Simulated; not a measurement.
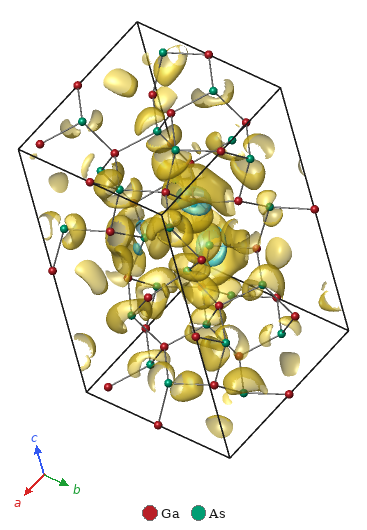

The picture shows: A gallium vacancy in GaAs (48-site supercell, charge −1 at the neutral defect's positions). Change of density from the neutral defect, for each electron added, positive where density is gained: yellow surfaces at +0.002 and cyan ones at −0.002 1/Å³, in the supercell (defect at the centre) seen at an oblique angle (the regions close to the nuclei are left out). Cores are masked to 0.8 Å (Ga) and 0.8 Å (As).

Host space group P6_3mc; k mesh 2×2×2, Gaussian smearing of 0.05 eV; spin-polarised; the charge is compensated by a uniform background, with no correction for the cell's size. The host cell comes from a database of computed structures, not from a measurement. The defect started at one place with small seeded moments; other sites and spin states weren't tried.

Method: DFT PBE, scalar-relativistic, plane waves, PAW.

In a PAW calculation such maps are meaningful between the atoms, not at the nuclei.

> Where does the charge come from or go?

The map is the change of the whole density, so it holds the host's screening as well as the carrier: under 10 % of it stands above the even share that like atoms far from the site hold, and about 15 % lies on the four atoms within 2.2 Å of the site, out of 47. Shares are sums over atomic cells sized by the Bader volumes. The moment goes from 0.0 to 0.6 μB; a value that isn't whole means levels partly filled under the smearing. The charged cell has no gap at its Fermi level and the moment changes by less than the charge: the charge is exchanged largely with partly filled bands or levels, so in this small cell it isn't a clean charge state of the defect, whatever the isolated defect does. The neutral cell has no gap at its Fermi level: its highest electrons sit in a partly filled band, so moments needn't be whole; PBE's narrow gaps, its spreading of carriers and the small cell can add to this.

Timing: 4 timed runs behind this (inputs of 47 to 48 atoms) took 23 s to 8.2 min of wall time each, on 8 threads of Arm Neoverse V2. Launch command: `dft run input.yaml --threads 8 --pin off --max-ram 16384MiB --backend cpu --events-out ev --progress --plain --runs-dir out`. The machines were shared with other jobs. The program was a development build.
